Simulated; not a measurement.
Take the following structure.

```
Si
1.0
     4.06635    0.00000    0.00000
     0.00000    0.00000   -5.95786
     0.00000    6.61619    0.00000
Si
8
Cartesian
  0.0000 4.4472 -5.9565
  0.0000 2.1690 -5.9565
  0.0000 5.4771 -2.9803
  2.0332 5.4771 -5.9565
  0.0000 1.1391 -2.9803
  2.0332 4.4472 -2.9803
  2.0332 1.1391 -5.9565
  2.0332 2.1690 -2.9803
```

What crystal do these data define?

Answer. The element is silicon. Within 0.01 Å the space group is Fmmm (No. 69), face-centred orthorhombic. The cell holds eight atoms. Around each Si lie three Si in a distorted trigonal planar arrangement at 2.28 Å. The contacts within bonding distance build Si layers parallel to (010).

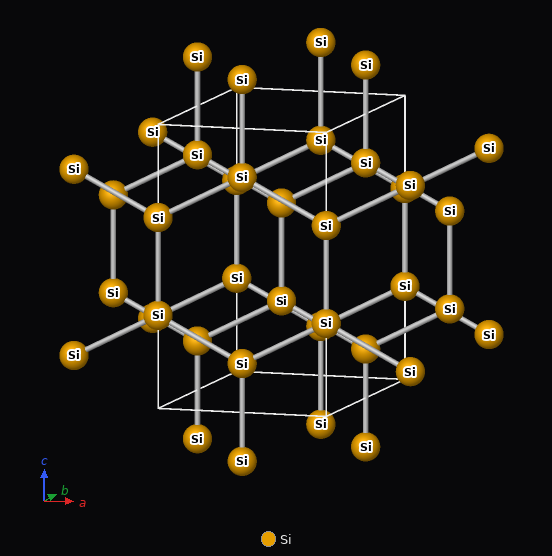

View slightly off an axis, drawn as a ball-and-stick model. The wireframe shows the drawn cell (a repeat of the simulation cell). Neighbours across the faces are drawn wherever a bond reaches them. Colours: silicon orange.

Provenance: a structure listed in the Materials Project, with elements exchanged, so it need not be a known form of the compound. The geometry comes from a coarse first relaxation with the program, DFT PBE, scalar-relativistic, plane waves, PAW.

The PBE cell relaxation behind this (4 atoms in its input) took 29 s of wall time on one thread of Intel Xeon 6975P-C (Granite Rapids), with a peak memory of 0.38 GiB. Command: `dft run input.yaml --threads 1 --pin off --max-ram 2560MiB --backend cpu --events-out ev --progress --plain --runs-dir out`. The host was shared, so the time is rough. The program was a development build.
